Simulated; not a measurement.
Single-point calculation of Cu₂O (part 2 of 2)

Cu₂O (Pn-3m, 12 atoms in the cell); DFT r2SCAN, scalar-relativistic, plane waves, PAW, spin-polarised; cutoff 500 eV, 6×6×6 k-mesh, Gaussian smearing of 0.05 eV, collinear spins. The structure derives from an entry of the Crystallography Open Database.

Geometry of the input (Å; fractional positions):
```
0.0000  4.2457  4.2457
4.2457  0.0000  4.2457
4.2457  4.2457  0.0000
Cu 0.1250  0.1250  0.1250
Cu 0.6250  0.1250  0.1250
Cu 0.1250  0.1250  0.6250
Cu 0.1250  0.6250  0.1250
O  0.0000  0.0000  0.0000
O  0.2500  0.2500  0.2500
Cu 0.6250  0.6250  0.6250
Cu 1.1250  0.6250  0.6250
Cu 0.6250  0.6250  1.1250
Cu 0.6250  1.1250  0.6250
O  0.5000  0.5000  0.5000
O  0.7500  0.7500  0.7500
```

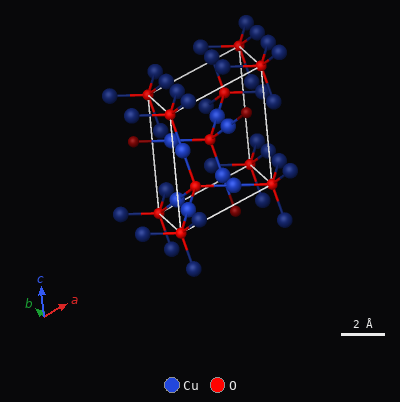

**Figure 1.** The structure as given in the input (ball-and-stick view of the cell of the calculation, seen slightly off an axis; neighbours outside the cell are drawn fainter).

Output, continued
```
Per-site moments (μB) at R_I (Å): [(-1.1329515596924948e-7, 0.7583520029669103), (-1.1329515592920187e-7, 0.7583520029669102), (-1.1329515597672625e-7, 0.7583520029669102), (-1.1329515583425384e-7, 0.7583520029669102), (2.3168930748404116e-6, 0.7583520029669103), (2.3168930749642368e-6, 0.7583520029669102), (-1.1329515599819477e-7, 0.7583520029669102), (-1.1329515596033397e-7, 0.7583520029669102), (-1.1329515599655057e-7, 0.7583520029669102), (-1.1329515584416356e-7, 0.7583520029669102), (2.316893074774387e-6, 0.7583520029669102), (2.3168930749198226e-6, 0.7583520029669102)]
Free energy (F): -55319.683949 eV
Harris-Foulkes:  -55319.683949 eV  (|F-HF|=2.76e-10)
Internal energy: -55319.683949 eV  (E = F + TS)
E sigma→0 (E₀):  -55319.683949 eV
Fermi energy:    11.378247 eV
--- Per-component energies (eV) ---
  E_band       = -3859.321442
  E_kinetic    = 3094.035677
  E_local      = -39441.632809  (includes V_loc(G=0)·N_el)
  E_nonlocal   = 3398.151146
  E_hartree    = 17261.295556
  E_xc         = -949.141048
  E_vxc        = -1395.073058  (∫ρ·V_xc dr)
  E_paw        = -14096.649195  (= ΣΔE_a)
  E_vpaw       = -4132.731928  (= ΣTr[D̂ρ^β])
  E_aug_tail   = 0.005082  (compensation charges beyond the density's cutoff)
  E_vtau       = 95.333861  (kinetic-family band-sum trace: ∫τ·v_τ [+ j·A + Jᵃ·Aᵃ] dr)
  E_ewald      = -24583.211731
  E_core_change = -2.536628  (= ΣΔE_core)
  E_smearing   = -0.000000  (= −TS)
  E_closure    = 0.000000  (closes the sum)
  Σ components = -55319.683949   (vs F -55319.683949, Δ=0.00e0)
--- Forces (eV/Å), atoms counted from 1 ---
  atom   1  Cu     0.00000000    -0.00000000     0.00000000
  atom   2  Cu     0.00000000     0.00000000     0.00000000
  atom   3  Cu     0.00000000    -0.00000000    -0.00000000
  atom   4  Cu     0.00000000    -0.00000000    -0.00000000
  atom   5  O      0.00000000     0.00000000     0.00000000
  atom   6  O      0.00000000    -0.00000000    -0.00000000
  atom   7  Cu     0.00000000     0.00000000     0.00000000
  atom   8  Cu     0.00000000    -0.00000000     0.00000000
  atom   9  Cu     0.00000000    -0.00000000     0.00000000
  atom  10  Cu     0.00000000     0.00000000    -0.00000000
  atom  11  O      0.00000000    -0.00000000     0.00000000
  atom  12  O      0.00000000    -0.00000000     0.00000000
  max |Σ_I F_I| component: 2.43e-17 eV/Å
--- Stress (GPa, compression-positive) ---
        0.002156       0.000000      -0.000000
       -0.000000       0.002156       0.000000
       -0.000000      -0.000000       0.002156
  P = ⅓ Tr σ = 0.0022 GPa (0.022 kbar)
--- Band table (eV; the first three rows and the last of 32) ---
  k-point 0 ↑: bands = ["-104.9229", "-104.9219", "-104.9217", "-104.9217", "-104.9217", "-104.9213", "-104.9213", "-104.9213", "-60.9125", "-60.9119", "-60.8967", "-60.8967", "-60.8967", "-60.8966", "-60.8966", "-60.8966", "-60.7087", "-60.7087", "-60.7079", "-60.7079", "-60.7079", "-60.7008", "-60.7008", "-60.7008", "-60.6976", "-60.6976", "-60.6975", "-60.6975", "-60.6975", "-60.6972", "-60.6972", "-60.6972", "-10.4537", "-10.2844", "-9.7919", "-9.7170", "3.4029", "3.4029", "3.4029", "3.5101", "3.5101", "3.5101", "4.9960", "4.9960", "4.9960", "5.8699", "5.8699", "5.8699", "6.0400", "7.6561", "7.6561", "7.6561", "7.8206", "7.8206", "7.9981", "7.9981", "7.9981", "8.3176", "8.3176", "8.5607", "8.5607", "8.5607", "8.8324", "8.8324", "8.9392", "8.9392", "8.9392", "8.9808", "8.9808", "8.9808", "9.0833", "9.0833", "9.0833", "9.0971", "9.0971", "9.0971", "9.2596", "9.2596", "9.3128", "9.3128", "9.3128", "10.0552", "10.3737", "10.3737", "10.3737", "10.9794", "10.9794", "10.9794", "11.7737", "12.4259", "12.4259", "13.6781", "13.6781", "13.6781", "16.2595", "16.2595", "16.2595", "18.5821", "19.3093", "19.4746", "19.4746", "19.4746", "20.7206", "20.7206", "20.7206", "22.1729", "24.2384", "24.2384", "24.2737", "24.2737", "24.2737"]
  k-point 1 ↑: bands = ["-104.9228", "-104.9219", "-104.9217", "-104.9217", "-104.9217", "-104.9214", "-104.9214", "-104.9214", "-60.9117", "-60.9112", "-60.8974", "-60.8973", "-60.8966", "-60.8966", "-60.8966", "-60.8966", "-60.7082", "-60.7082", "-60.7076", "-60.7076", "-60.7072", "-60.7010", "-60.7010", "-60.7006", "-60.6981", "-60.6981", "-60.6979", "-60.6977", "-60.6975", "-60.6975", "-60.6972", "-60.6972", "-10.4167", "-10.2646", "-9.8212", "-9.7523", "3.4251", "3.4251", "3.5131", "3.5274", "3.5274", "3.5666", "4.9881", "4.9881", "5.0079", "5.3302", "5.7335", "5.7335", "6.3624", "7.6354", "7.7155", "7.7155", "7.8891", "7.8891", "8.0774", "8.0774", "8.1461", "8.3542", "8.3542", "8.5594", "8.5594", "8.6015", "8.8295", "8.8295", "8.9030", "8.9319", "8.9319", "8.9796", "8.9796", "9.0401", "9.0712", "9.0977", "9.0977", "9.1004", "9.1101", "9.1101", "9.2253", "9.2253", "9.2417", "9.2417", "9.2689", "10.0924", "10.1349", "10.3065", "10.3065", "10.5893", "10.5893", "10.9242", "11.9564", "12.9999", "12.9999", "13.6944", "13.8729", "13.8729", "15.8161", "16.2294", "16.2294", "18.6369", "19.3422", "19.5305", "19.5305", "19.7326", "19.7326", "19.8673", "20.9583", "22.9627", "24.1281", "24.3603", "24.3603", "24.9675", "24.9675"]
  k-point 2 ↑: bands = ["-104.9226", "-104.9220", "-104.9217", "-104.9216", "-104.9216", "-104.9214", "-104.9214", "-104.9214", "-60.9097", "-60.9094", "-60.8993", "-60.8991", "-60.8966", "-60.8966", "-60.8966", "-60.8966", "-60.7072", "-60.7072", "-60.7070", "-60.7070", "-60.7053", "-60.7012", "-60.7012", "-60.7000", "-60.6999", "-60.6994", "-60.6994", "-60.6983", "-60.6975", "-60.6975", "-60.6974", "-60.6974", "-10.3217", "-10.2208", "-9.8894", "-9.8382", "3.4805", "3.4805", "3.5520", "3.5520", "3.6244", "3.9841", "4.6171", "4.9023", "5.0166", "5.0166", "5.4409", "5.4409", "6.7498", "7.5173", "7.8708", "7.8708", "7.9794", "7.9794", "8.3014", "8.3014", "8.3257", "8.4205", "8.4205", "8.5675", "8.5675", "8.7148", "8.7186", "8.7901", "8.7901", "8.8522", "8.8522", "8.8593", "8.8593", "9.0122", "9.1098", "9.1098", "9.1107", "9.1342", "9.1342", "9.1806", "9.1846", "9.1846", "9.1955", "9.1955", "9.2191", "9.7072", "10.1676", "10.1676", "10.1836", "10.1836", "10.2603", "10.7637", "12.4567", "13.6079", "13.8754", "13.8754", "14.2911", "14.2911", "15.4508", "16.2650", "16.2650", "17.2153", "18.0371", "18.0371", "20.1252", "20.1252", "20.7808", "21.3056", "21.6485", "22.9799", "22.9799", "23.4210", "24.1225", "24.3019", "24.6820"]
  k-point 15 ↓: bands = ["-104.9221", "-104.9221", "-104.9219", "-104.9219", "-104.9215", "-104.9215", "-104.9214", "-104.9214", "-60.9044", "-60.9044", "-60.9043", "-60.9043", "-60.8966", "-60.8966", "-60.8965", "-60.8965", "-60.7051", "-60.7051", "-60.7047", "-60.7047", "-60.7034", "-60.7034", "-60.7032", "-60.7032", "-60.6996", "-60.6996", "-60.6995", "-60.6995", "-60.6982", "-60.6982", "-60.6978", "-60.6978", "-10.0771", "-10.0771", "-10.0668", "-10.0668", "3.4137", "3.4137", "3.7022", "3.7022", "4.3443", "4.3443", "4.4434", "4.4434", "4.8436", "4.8436", "5.0286", "5.0286", "7.5950", "7.5950", "7.7927", "7.7927", "8.1872", "8.1872", "8.2672", "8.2672", "8.4816", "8.4816", "8.5289", "8.5289", "8.5425", "8.5425", "8.5962", "8.5962", "8.7292", "8.7292", "8.7985", "8.7985", "8.9729", "8.9729", "8.9738", "8.9738", "8.9901", "8.9901", "9.0062", "9.0062", "9.2450", "9.2450", "9.3659", "9.3659", "9.6246", "9.6246", "9.6419", "9.6419", "10.3777", "10.3777", "10.5177", "10.5177", "13.3677", "13.3677", "13.5520", "13.5520", "15.1420", "15.1420", "15.3057", "15.3057", "18.3914", "18.3914", "18.7619", "18.7619", "18.7853", "18.7853", "19.1807", "19.1807", "22.0073", "22.0073", "23.4147", "23.4147", "24.1425", "24.1425", "24.2922"]
--- Löwdin populations: 12 sites ---
  site symbol       q [e]    m [muB]
     0     Cu     18.4276    -0.0000
     1     Cu     18.4276    -0.0000
     2     Cu     18.4276    -0.0000
     3     Cu     18.4276    -0.0000
     4      O      6.9729     0.0000
     5      O      6.9729     0.0000
     6     Cu     18.4276    -0.0000
     7     Cu     18.4276    -0.0000
     8     Cu     18.4276    -0.0000
     9     Cu     18.4276    -0.0000
    10      O      6.9729     0.0000
    11      O      6.9729     0.0000
  spilling = 0.003907 (of n_electrons = 176.000000)
```

File populations.tsv
```
# site	symbol	l	j	q_up	q_dn
# orbitals = lowdin
# n_electrons = 176.000000
# spilling = 0.003907
0	Cu	0_3S	-	0.998715	0.998715
0	Cu	0_4S	-	0.384881	0.384881
0	Cu	1_3P	-	2.999367	2.999367
0	Cu	2_3D	-	4.830845	4.830845
1	Cu	0_3S	-	0.998715	0.998715
1	Cu	0_4S	-	0.384881	0.384881
1	Cu	1_3P	-	2.999367	2.999367
1	Cu	2_3D	-	4.830845	4.830845
2	Cu	0_3S	-	0.998715	0.998715
2	Cu	0_4S	-	0.384881	0.384881
2	Cu	1_3P	-	2.999367	2.999367
2	Cu	2_3D	-	4.830845	4.830845
3	Cu	0_3S	-	0.998715	0.998715
3	Cu	0_4S	-	0.384881	0.384881
3	Cu	1_3P	-	2.999367	2.999367
3	Cu	2_3D	-	4.830845	4.830845
4	O	0_2S	-	0.887072	0.887072
4	O	1_2P	-	2.599356	2.599354
5	O	0_2S	-	0.887072	0.887072
5	O	1_2P	-	2.599356	2.599354
6	Cu	0_3S	-	0.998715	0.998715
6	Cu	0_4S	-	0.384881	0.384881
6	Cu	1_3P	-	2.999367	2.999367
6	Cu	2_3D	-	4.830845	4.830845
7	Cu	0_3S	-	0.998715	0.998715
7	Cu	0_4S	-	0.384881	0.384881
7	Cu	1_3P	-	2.999367	2.999367
7	Cu	2_3D	-	4.830845	4.830845
8	Cu	0_3S	-	0.998715	0.998715
8	Cu	0_4S	-	0.384881	0.384881
8	Cu	1_3P	-	2.999367	2.999367
8	Cu	2_3D	-	4.830845	4.830845
9	Cu	0_3S	-	0.998715	0.998715
9	Cu	0_4S	-	0.384881	0.384881
9	Cu	1_3P	-	2.999367	2.999367
9	Cu	2_3D	-	4.830845	4.830845
10	O	0_2S	-	0.887072	0.887072
10	O	1_2P	-	2.599356	2.599354
11	O	0_2S	-	0.887072	0.887072
11	O	1_2P	-	2.599356	2.599354
```

Results in brief

```json
{"quantity": "outcome", "value": "converged"}
{"quantity": "space group (tolerance 0.01 Å)", "value": "Pn-3m (224)"}
{"quantity": "electrons treated", "value": "176"}
{"quantity": "free energy", "value": "−55319.6839 eV"}
{"quantity": "Fermi energy", "value": "11.378 eV"}
{"quantity": "gap on the k-point mesh", "value": "0.79 eV"}
{"quantity": "net moment of the cell", "value": "0.00 μB"}
{"quantity": "integrated absolute moment", "value": "0.00 μB"}
{"quantity": "pressure", "value": "0.00 GPa"}
{"quantity": "largest force (length of the vector)", "value": "under 0.001 eV/Å"}
{"quantity": "hardware", "value": "4 threads of Arm Neoverse V2, 24 GiB of memory available, shared host"}
{"quantity": "wall time", "value": "35 s (CPU time 2.3 min)"}
{"quantity": "peak memory", "value": "1.4 GiB"}
```

Notes

Warnings of the run: starting moments were lost or changed; no lower state was ruled out. Semilocal DFT without U tends to delocalise the d electrons of such compounds and to underestimate the gap.
